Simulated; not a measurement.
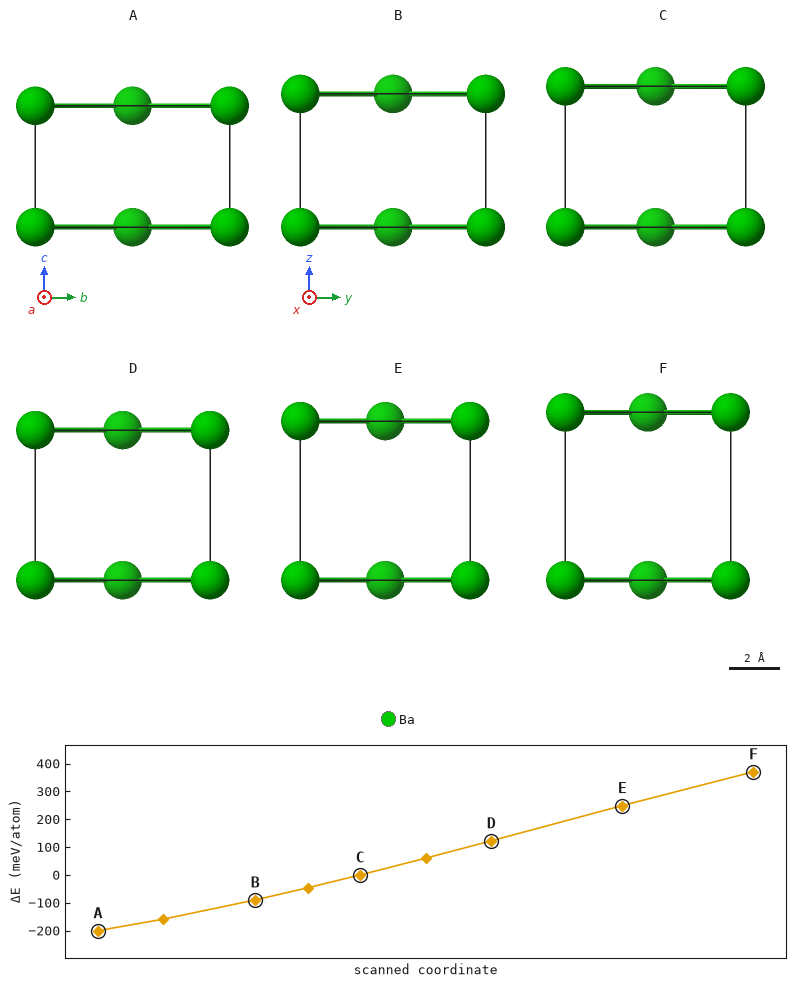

A scan of solid Ba (Cmmm) along one coordinate. x, y and z are the Cartesian axes of the input. The picture is a ball-and-stick view of the conventional cell (2 times the calculation's cell), seen along the a axis. Lengths and directions refer to the drawn axes.

All numbers below come from DFT PBEsol, scalar-relativistic, plane waves, PAW. Settings: plane-wave cutoff 420 eV; k-point mesh 16 × 16 × 10; occupations gaussian; smearing width 0.15 eV; no spin polarisation. Energies (free energies at the smearing named) are counted from the cell as listed in its source, which wasn't relaxed.

Which coordinate changes from frame to frame?

Answer. The ratio of the cell's length along z to its lengths across, counted as 1 for the reference, is changed at fixed volume (a c/a path), with the atoms kept at their fractional coordinates. In the frames the relative ratio is 0.80 (A), 0.92 (B), 1.00 (C), 1.10 (D), 1.20 (E), 1.30 (F). The lowest computed point lies at the relative ratio 0.80 (−200 meV/atom). The energy is still falling at the end of the range, so the minimum along this coordinate lies there or beyond. The end points stand at −200 meV/atom (0.80) and 370 meV/atom (1.30). The distortion keeps the space group Cmmm. At the relative ratio 1.30 the cell of the drawing goes a 3.910 → 3.583 Å, b 7.300 → 6.689 Å, c 5.700 → 6.789 Å.

Timing: 9 of the runs behind this (PBEsol single point) took 22 to 24 s of wall time each (median 23 s), on one thread of Arm Neoverse V1. Launch command: `dft run input.yaml --threads 1 --pin off --max-ram 2560MiB --backend cpu --events-out ev --progress --plain --runs-dir out`. The hosts were shared, so the times are rough. The program was a development build.
